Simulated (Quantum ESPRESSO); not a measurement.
## Electronic-structure run, with input and output: K (part 1 of 2)

- system: K (Im-3m, 1 atom in the cell)
- method: Kohn-Sham DFT of a periodic cell, r2SCAN, SG15 PBE 1.2, no spin polarisation (Quantum ESPRESSO 7.5)

The structure derives from a Materials Project entry.

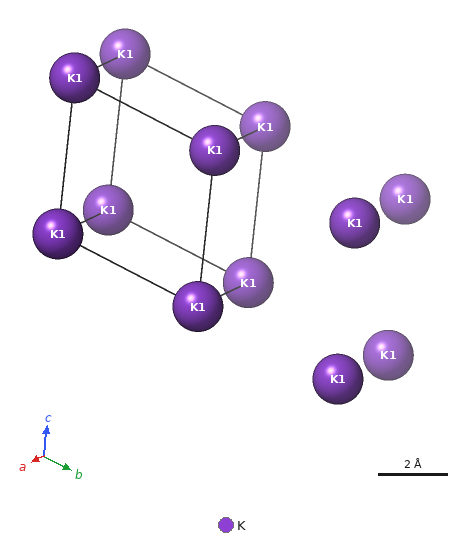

Figure 1. The structure as given in the input (ball-and-stick view of the cell of the calculation, repeated 1 × 2 × 1, seen slightly off an axis; atoms are numbered from 1 in the order of the input).

The input
```
&CONTROL
  calculation = 'scf'
  prefix = 'pwscf'
  outdir = './tmp'
  pseudo_dir = './pseudo'
  tprnfor = .true.
  tstress = .true.
  disk_io = 'low'
/
&SYSTEM
  ibrav = 0
  nat = 1
  ntyp = 1
  ecutwfc = 70
  nbnd = 10
  input_dft = 'r2scan'
  occupations = 'smearing'
  smearing = 'fd'
  degauss = 0.00367493
  nosym = .true.
/
&ELECTRONS
  conv_thr = 1d-08
  electron_maxstep = 120
  mixing_beta = 0.5
/
ATOMIC_SPECIES
K     39.0983 K_ONCV_PBE-1.2.upf
CELL_PARAMETERS angstrom
  -2.6975585167    2.6975585167    2.6975585167
   2.6975585167   -2.6975585167    2.6975585167
   2.6975585167    2.6975585167   -2.6975585167
ATOMIC_POSITIONS angstrom
K      0.0000000000    0.0000000000    0.0000000000
K_POINTS automatic
5 5 5 0 0 0
```

File bands.in
```
&CONTROL
  calculation = 'bands'
  prefix = 'pwscf'
  outdir = './tmp'
  pseudo_dir = './pseudo'
  disk_io = 'low'
  verbosity = 'high'
/
&SYSTEM
  ibrav = 0
  nat = 1
  ntyp = 1
  ecutwfc = 70
  nbnd = 10
  input_dft = 'r2scan'
  occupations = 'smearing'
  smearing = 'fd'
  degauss = 0.00367493
  nosym = .true.
/
&ELECTRONS
  conv_thr = 1d-08
  electron_maxstep = 120
  mixing_beta = 0.5
  diago_full_acc = .true.
  startingwfc = 'random'
/
ATOMIC_SPECIES
K     39.0983 K_ONCV_PBE-1.2.upf
CELL_PARAMETERS angstrom
  -2.6975585167    2.6975585167    2.6975585167
   2.6975585167   -2.6975585167    2.6975585167
   2.6975585167    2.6975585167   -2.6975585167
ATOMIC_POSITIONS angstrom
K      0.0000000000    0.0000000000    0.0000000000
K_POINTS crystal
60
 0.0000000000  0.0000000000  0.0000000000 1
 0.0416666667 -0.0416666667  0.0416666667 1
 0.0833333333 -0.0833333333  0.0833333333 1
 0.1250000000 -0.1250000000  0.1250000000 1
 0.1666666667 -0.1666666667  0.1666666667 1
 0.2083333333 -0.2083333333  0.2083333333 1
 0.2500000000 -0.2500000000  0.2500000000 1
 0.2916666667 -0.2916666667  0.2916666667 1
 0.3333333333 -0.3333333333  0.3333333333 1
 0.3750000000 -0.3750000000  0.3750000000 1
 0.4166666667 -0.4166666667  0.4166666667 1
 0.4583333333 -0.4583333333  0.4583333333 1
 0.5000000000 -0.5000000000  0.5000000000 1
 0.4375000000 -0.4375000000  0.5000000000 1
 0.3750000000 -0.3750000000  0.5000000000 1
 0.3125000000 -0.3125000000  0.5000000000 1
 0.2500000000 -0.2500000000  0.5000000000 1
 0.1875000000 -0.1875000000  0.5000000000 1
 0.1250000000 -0.1250000000  0.5000000000 1
 0.0625000000 -0.0625000000  0.5000000000 1
 0.0000000000  0.0000000000  0.5000000000 1
 0.0000000000  0.0000000000  0.4444444444 1
 0.0000000000  0.0000000000  0.3888888889 1
 0.0000000000  0.0000000000  0.3333333333 1
 0.0000000000  0.0000000000  0.2777777778 1
 0.0000000000  0.0000000000  0.2222222222 1
 0.0000000000  0.0000000000  0.1666666667 1
 0.0000000000  0.0000000000  0.1111111111 1
 0.0000000000  0.0000000000  0.0555555556 1
 0.0000000000  0.0000000000  0.0000000000 1
 0.0227272727  0.0227272727  0.0227272727 1
 0.0454545455  0.0454545455  0.0454545455 1
 0.0681818182  0.0681818182  0.0681818182 1
 0.0909090909  0.0909090909  0.0909090909 1
 0.1136363636  0.1136363636  0.1136363636 1
 0.1363636364  0.1363636364  0.1363636364 1
 0.1590909091  0.1590909091  0.1590909091 1
 0.1818181818  0.1818181818  0.1818181818 1
 0.2045454545  0.2045454545  0.2045454545 1
 0.2272727273  0.2272727273  0.2272727273 1
 0.2500000000  0.2500000000  0.2500000000 1
 0.2708333333  0.1875000000  0.2708333333 1
 0.2916666667  0.1250000000  0.2916666667 1
 0.3125000000  0.0625000000  0.3125000000 1
 0.3333333333  0.0000000000  0.3333333333 1
 0.3541666667 -0.0625000000  0.3541666667 1
 0.3750000000 -0.1250000000  0.3750000000 1
 0.3958333333 -0.1875000000  0.3958333333 1
 0.4166666667 -0.2500000000  0.4166666667 1
 0.4375000000 -0.3125000000  0.4375000000 1
 0.4583333333 -0.3750000000  0.4583333333 1
 0.4791666667 -0.4375000000  0.4791666667 1
 0.5000000000 -0.5000000000  0.5000000000 1
 0.2500000000  0.2500000000  0.2500000000 1
 0.2083333333  0.2083333333  0.2916666667 1
 0.1666666667  0.1666666667  0.3333333333 1
 0.1250000000  0.1250000000  0.3750000000 1
 0.0833333333  0.0833333333  0.4166666667 1
 0.0416666667  0.0416666667  0.4583333333 1
 0.0000000000  0.0000000000  0.5000000000 1
```

Run on 2 threads of Arm Neoverse V2, 24 GiB of memory available, shared host.

Launch command:
```bash
OMP_NUM_THREADS=1 mpirun -n 2 pw.x -nk 2 -in pw.in > pw.out
OMP_NUM_THREADS=1 mpirun -n 2 pw.x -nk 2 -in bands.in > bands.out
```

Output
```
This program is part of the open-source Quantum ESPRESSO suite
     for quantum simulation of materials; please cite
         "P. Giannozzi et al., J. Phys.:Condens. Matter 21 395502 (2009);
         "P. Giannozzi et al., J. Phys.:Condens. Matter 29 465901 (2017);
         "P. Giannozzi et al., J. Chem. Phys. 152 154105 (2020);
          URL
     in publications or presentations arising from this work. More details at

     IMPORTANT: XC functional enforced from input :
     Exchange-correlation= R2SCAN
                           (   0   0   0   0   0 497 498)
     Any further DFT definition will be discarded
     Please, verify this is what you really want

     K-points division:     npool     =       2
     Subspace diagonalization in iterative solution of the eigenvalue problem:
     a serial algorithm will be used

     G-vector sticks info
     --------------------
     sticks:   dense  smooth     PW     G-vecs:    dense   smooth      PW
     Sum        1637    1637    487                41907    41907    6963

     Using Slab Decomposition

     bravais-lattice index     =            0
     lattice parameter (alat)  =       8.8294  a.u.
     unit-cell volume          =     529.8699 (a.u.)^3
     number of atoms/cell      =            1
     number of atomic types    =            1
     number of electrons       =         9.00
     number of Kohn-Sham states=           10
     kinetic-energy cutoff     =      70.0000  Ry
     charge density cutoff     =     280.0000  Ry
     scf convergence threshold =      1.0E-08
     mixing beta               =       0.5000
     number of iterations used =            8  plain     mixing
     Exchange-correlation= R2SCAN
                           (   0   0   0   0   0 497 498)

     celldm(1)=   8.829383  celldm(2)=   0.000000  celldm(3)=   0.000000
     celldm(4)=   0.000000  celldm(5)=   0.000000  celldm(6)=   0.000000

     crystal axes: (cart. coord. in units of alat)
               a(1) = (  -0.577350   0.577350   0.577350 )
               a(2) = (   0.577350  -0.577350   0.577350 )
               a(3) = (   0.577350   0.577350  -0.577350 )

     reciprocal axes: (cart. coord. in units 2 pi/alat)
               b(1) = ( -0.000000  0.866025  0.866025 )
               b(2) = (  0.866025 -0.000000  0.866025 )
               b(3) = (  0.866025  0.866025  0.000000 )

     PseudoPot. # 1 for K  read from file:
     K_ONCV_PBE-1.2.upf
     Pseudo is Norm-conserving, Zval =  9.0
     Generated using ONCVPSP code by D. R. Hamann
     Using radial grid of  602 points,  6 beta functions with:
                l(1) =   0
                l(2) =   0
                l(3) =   1
                l(4) =   1
                l(5) =   2
                l(6) =   2

     atomic species   valence    mass     pseudopotential
     K                 9.00    39.09830     K ( 1.00)

     No symmetry found

   Cartesian axes

     site n.     atom                  positions (alat units)
         1        K      tau(   1) = (   0.0000000   0.0000000   0.0000000  )

     number of k points=    63  Fermi-Dirac smearing, width (Ry)=  0.0037
                       cart. coord. in units 2pi/alat
        k(    1) = (   0.0000000   0.0000000   0.0000000), wk =   0.0160000
        k(    2) = (   0.1732051   0.1732051   0.0000000), wk =   0.0320000
        k(    3) = (   0.3464102   0.3464102   0.0000000), wk =   0.0320000
        k(    4) = (   0.1732051  -0.0000000   0.1732051), wk =   0.0320000
        k(    5) = (   0.3464102   0.1732051   0.1732051), wk =   0.0320000
        k(    6) = (   0.5196152   0.3464102   0.1732051), wk =   0.0320000
        k(    7) = (  -0.1732051  -0.3464102   0.1732051), wk =   0.0320000
        k(    8) = (   0.0000000  -0.1732051   0.1732051), wk =   0.0320000
        k(    9) = (   0.3464102  -0.0000000   0.3464102), wk =   0.0320000
        k(   10) = (   0.5196152   0.1732051   0.3464102), wk =   0.0320000
        k(   11) = (   0.6928203   0.3464102   0.3464102), wk =   0.0320000
        k(   12) = (   0.0000000  -0.3464102   0.3464102), wk =   0.0320000
        k(   13) = (   0.1732051  -0.1732051   0.3464102), wk =   0.0320000
        k(   14) = (  -0.0000000   0.1732051   0.1732051), wk =   0.0320000
        k(   15) = (   0.1732051   0.3464102   0.1732051), wk =   0.0320000
        k(   16) = (   0.3464102   0.5196152   0.1732051), wk =   0.0320000
        k(   17) = (  -0.3464102  -0.1732051   0.1732051), wk =   0.0320000
        k(   18) = (  -0.1732051   0.0000000   0.1732051), wk =   0.0320000
        k(   19) = (   0.1732051   0.1732051   0.3464102), wk =   0.0320000
        k(   20) = (   0.3464102   0.3464102   0.3464102), wk =   0.0320000
        k(   21) = (   0.5196152   0.5196152   0.3464102), wk =   0.0320000
        k(   22) = (  -0.1732051  -0.1732051   0.3464102), wk =   0.0320000
        k(   23) = (   0.0000000   0.0000000   0.3464102), wk =   0.0320000
        k(   24) = (   0.3464102   0.1732051   0.5196152), wk =   0.0320000
        k(   25) = (   0.5196152   0.3464102   0.5196152), wk =   0.0320000
        k(   26) = (   0.6928203   0.5196152   0.5196152), wk =   0.0320000
        k(   27) = (   0.0000000  -0.1732051   0.5196152), wk =   0.0320000
        k(   28) = (   0.1732051   0.0000000   0.5196152), wk =   0.0320000
        k(   29) = (  -0.3464102   0.1732051  -0.1732051), wk =   0.0320000
        k(   30) = (  -0.1732051   0.3464102  -0.1732051), wk =   0.0320000
        k(   31) = (  -0.0000000   0.5196152  -0.1732051), wk =   0.0320000
        k(   32) = (  -0.6928203  -0.1732051  -0.1732051), wk =   0.0320000
        k(   33) = (  -0.5196152   0.0000000  -0.1732051), wk =   0.0320000
        k(   34) = (  -0.1732051   0.1732051   0.0000000), wk =   0.0320000
        k(   35) = (   0.0000000   0.3464102   0.0000000), wk =   0.0320000
        k(   36) = (   0.1732051   0.5196152   0.0000000), wk =   0.0320000
        k(   37) = (  -0.5196152  -0.1732051   0.0000000), wk =   0.0320000
        k(   38) = (  -0.3464102   0.0000000   0.0000000), wk =   0.0320000
        k(   39) = (  -0.0000000   0.3464102   0.3464102), wk =   0.0320000
        k(   40) = (   0.1732051   0.5196152   0.3464102), wk =   0.0320000
        k(   41) = (   0.3464102   0.6928203   0.3464102), wk =   0.0320000
        k(   42) = (  -0.3464102   0.0000000   0.3464102), wk =   0.0320000
        k(   43) = (  -0.1732051   0.1732051   0.3464102), wk =   0.0320000
        k(   44) = (   0.1732051   0.3464102   0.5196152), wk =   0.0320000
        k(   45) = (   0.3464102   0.5196152   0.5196152), wk =   0.0320000
        k(   46) = (   0.5196152   0.6928203   0.5196152), wk =   0.0320000
        k(   47) = (  -0.1732051   0.0000000   0.5196152), wk =   0.0320000
        k(   48) = (   0.0000000   0.1732051   0.5196152), wk =   0.0320000
        k(   49) = (   0.3464102   0.3464102   0.6928203), wk =   0.0320000
        k(   50) = (   0.5196152   0.5196152   0.6928203), wk =   0.0320000
        k(   51) = (   0.6928203   0.6928203   0.6928203), wk =   0.0320000
        k(   52) = (   0.0000000   0.0000000   0.6928203), wk =   0.0320000
        k(   53) = (   0.1732051   0.1732051   0.6928203), wk =   0.0320000
        k(   54) = (  -0.3464102   0.3464102  -0.0000000), wk =   0.0320000
        k(   55) = (  -0.1732051   0.5196152  -0.0000000), wk =   0.0320000
        k(   56) = (  -0.0000000   0.6928203  -0.0000000), wk =   0.0320000
        k(   57) = (  -0.6928203   0.0000000  -0.0000000), wk =   0.0320000
        k(   58) = (  -0.5196152   0.1732051  -0.0000000), wk =   0.0320000
        k(   59) = (  -0.1732051   0.3464102   0.1732051), wk =   0.0320000
        k(   60) = (   0.0000000   0.5196152   0.1732051), wk =   0.0320000
        k(   61) = (   0.1732051   0.6928203   0.1732051), wk =   0.0320000
        k(   62) = (  -0.5196152   0.0000000   0.1732051), wk =   0.0320000
        k(   63) = (  -0.3464102   0.1732051   0.1732051), wk =   0.0320000

     Dense  grid:    41907 G-vectors     FFT dimensions: (  48,  48,  48)

     WARNING: libxc functional with ID  497 depends
      on external parameters: check the user_guide of
      QE if you need to modify them or to check their
      default values.

     WARNING: libxc functional with ID  498 depends
      on external parameters: check the user_guide of
      QE if you need to modify them or to check their
      default values.

     Initial potential from superposition of free atoms

     starting charge       8.7352, renormalised to       9.0000
     Starting wfcs are random

     Self-consistent Calculation

     iteration #  1     ecut=    70.00 Ry     beta= 0.50
     Davidson diagonalization with overlap
     ethr =  1.00E-02,  avg # of iterations =  8.7

     total energy              =     -56.84721680 Ry
     estimated scf accuracy    <       2.38771822 Ry

     iteration #  2     ecut=    70.00 Ry     beta= 0.50
     Davidson diagonalization with overlap
     ethr =  1.00E-02,  avg # of iterations =  1.0

     total energy              =     -56.87879157 Ry
     estimated scf accuracy    <       0.61012788 Ry

     iteration #  3     ecut=    70.00 Ry     beta= 0.50
     Davidson diagonalization with overlap
     ethr =  6.78E-03,  avg # of iterations =  1.0

     total energy              =     -56.88223795 Ry
     estimated scf accuracy    <       0.00538179 Ry

     iteration #  4     ecut=    70.00 Ry     beta= 0.50
     Davidson diagonalization with overlap
     ethr =  5.98E-05,  avg # of iterations =  6.7

     total energy              =     -56.88277577 Ry
     estimated scf accuracy    <       0.00017919 Ry

     iteration #  5     ecut=    70.00 Ry     beta= 0.50
     Davidson diagonalization with overlap
     ethr =  1.99E-06,  avg # of iterations =  7.0

     total energy              =     -56.88280639 Ry
     estimated scf accuracy    <       0.00003343 Ry

     iteration #  6     ecut=    70.00 Ry     beta= 0.50
     Davidson diagonalization with overlap
     ethr =  3.71E-07,  avg # of iterations =  1.2

     total energy              =     -56.88280840 Ry
     estimated scf accuracy    <       0.00000012 Ry

     iteration #  7     ecut=    70.00 Ry     beta= 0.50
     Davidson diagonalization with overlap
     ethr =  1.38E-09,  avg # of iterations =  4.0

     total energy              =     -56.88280862 Ry
     estimated scf accuracy    <       0.00000012 Ry
```

Run time: the r2SCAN band structure behind this took 2.4 min of wall time on 2 MPI ranks of Arm Neoverse V2. The machine was shared, so the time is rough.
